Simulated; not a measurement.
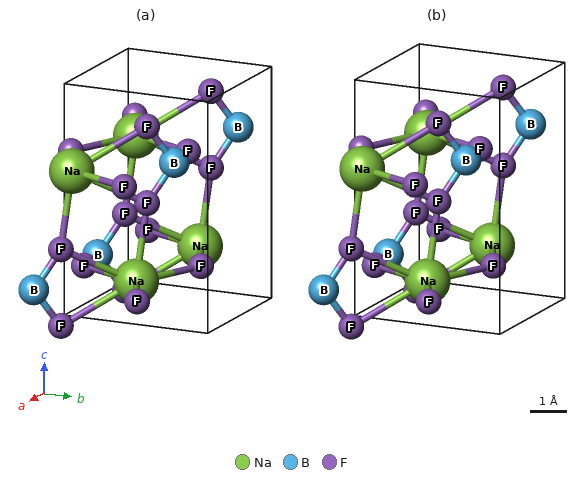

The structure of solid NaBF4 (built on the database type) (coarse preliminary run) before (left) and after (right) a relaxation, at one scale.

The picture is a ball-and-stick view of the cell of the calculation, repeated 2 × 1 × 1 with one cell outlined, seen slightly off an axis.

Case: structure reported for this formula (Cmcm, No. 63).

The calculation used DFT PBE, scalar-relativistic, plane waves, PAW.

Input file:
```yaml
crystal:
  lattice:
    - [3.4184, -3.13095, 0.0]
    - [3.4184, 3.13095, 0.0]
    - [0.0, 0.0, 6.7916]
  atoms:
    - { symbol: Na, position: [0.3448, 0.6552, 0.25] }
    - { symbol: Na, position: [0.6552, 0.3448, 0.75] }
    - { symbol: B, position: [0.8392, 0.1608, 0.25] }
    - { symbol: B, position: [0.1608, 0.8392, 0.75] }
    - { symbol: F, position: [0.708, 0.292, 0.0846] }
    - { symbol: F, position: [0.292, 0.708, 0.5846] }
    - { symbol: F, position: [0.292, 0.708, 0.9154] }
    - { symbol: F, position: [0.708, 0.292, 0.4154] }
    - { symbol: F, position: [0.1332, 0.1956, 0.25] }
    - { symbol: F, position: [0.8668, 0.8044, 0.75] }
    - { symbol: F, position: [0.1956, 0.1332, 0.75] }
    - { symbol: F, position: [0.8044, 0.8668, 0.25] }
basis:
  ecutwfc: 420
kpoints:
  mp_grid: { grid: [4, 4, 4] }
hamiltonian:
  xc: pbe
scf:
  occupations: { method: gaussian, width: 0.1 }
  lower_state_search: "off"
output:
  forces: true
  stress: true
  eigenvalues: true
relax:
  adjacent_minimum: "off"
  f_tol: 0.04
  max_steps: 70
  cell: { stress_tol: 0.4 }
```

Launched with:
```bash
dft run input.yaml --threads 1 --pin off --max-ram 2560MiB --backend cpu --events-out ev --progress --plain --runs-dir out
```

> Describe what moved and what it gained.

The largest moves relative to the cell, 0.007 Å, are those of F9, F10, F11 and F12. F9 goes along +b. Largest moves by element: F 0.007 Å, B 0.003 Å, Na 0.001 Å. Cell: a = b 4.636 → 4.707 Å (+1.5 %), c 6.792 → 6.922 Å (+1.9 %), γ 85.0° → 84.8°. Volume +5.1 %. Some distances before and after: Na1–F12 2.609 → 2.652 Å, Na1–F6 2.296 → 2.339 Å, Na1–F5 2.537 → 2.572 Å, Na1–F12 (another image) 2.422 → 2.456 Å. The space group stays Cmcm (No. 63). After 3 accepted moves (5 points after the start) the energy has fallen by 10.2 meV per atom. Largest force component: 0.84 eV/Å at the start, 0.016 eV/Å at the end. The pressure goes from 5.03 to 0.14 GPa. The SCF was repeated twice at an unchanged geometry on a basis and grid sized afresh for the cell, which shifted the energy by 2.5 meV per atom at most.

The PBE cell relaxation behind this (12 atoms in its input) took 93 s (wall time) on one thread of Arm Neoverse N1, with a peak memory of 0.43 GiB. The host was shared, so the time is rough. The program was a development build.
